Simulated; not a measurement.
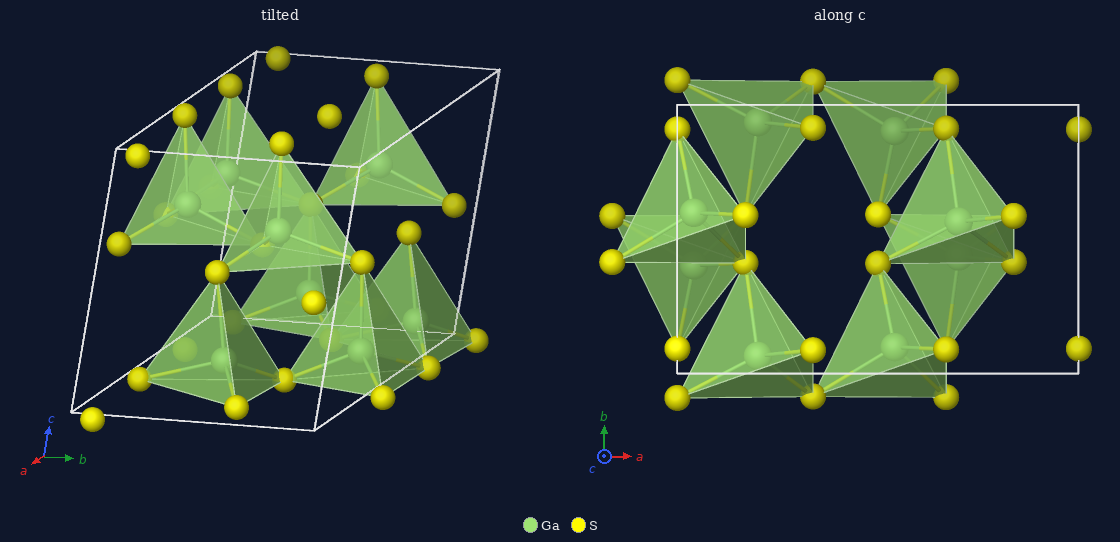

Shown here is a polyhedral view of the crystal, taken slightly off an axis and along the c axis. The outline marks the conventional unit cell. Some neighbours outside the box are added.

The cell is given by a = 11.44 Å, b = 6.55 Å, c = 7.13 Å, α = 90.00°, β = 121.10°, γ = 90.00°.

The composition is Ga$_{2}$S$_{3}$.

### What lattice type does the structure have?

Base-centred monoclinic.

### Identify the space group.

Cc (No. 9), with Ga on 4a, Ga on 4a, S on 4a, S on 4a and S on 4a.

### Give the coordination environment of Ga.

Four S in a distorted tetrahedral arrangement at about 2.2 to 2.4 Å.

### What kind of network do the bonds form?

The bonds build a three-dimensional framework.

The structure was taken from a measured structure from the Crystallography Open Database. Earlier steps of the study may have refined or changed the cell and positions. An electronic-structure calculation with the program was run on it.

The r2SCAN single point behind this (10 atoms in its input) took 7.7 min of wall time on 2 threads of Arm Neoverse V2, with a peak memory of 2.7 GiB. The host was shared, and the program was a development build.
